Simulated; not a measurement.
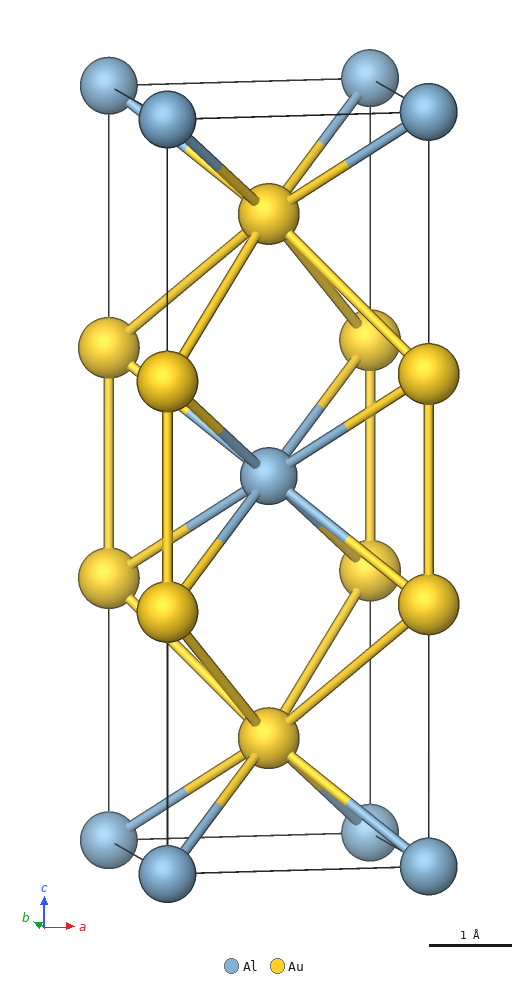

The crystal in a ball-and-stick representation, seen slightly off an axis. Lines trace the edges of the conventional unit cell.

Cell dimensions are a = 3.268 Å, b = 3.268 Å, c = 9.288 Å, α = 90.00°, β = 90.00°, γ = 90.00°.

### What is the formula unit?

AlAu2. The cell holds 2 Al, 4 Au, counting shared atoms by their share.

### Name the space group.

I4/mmm (No. 139), with Al on 2a and Au on 4e.

### How many neighbours does Al have, and of what kind?

Eight Au in a distorted cubic arrangement at about 2.7 Å.

Source of the structure: a structure listed in the Materials Project. It was relaxed with the program, DFT PBE, scalar-relativistic, plane waves, PAW under a constraint or pressure on the cell, so some stress remains.

Time and hardware: the PBE cell relaxation behind this (6 atoms in its input) needed 1.7 min of wall time on one thread (processor not recorded). The program was a development build.
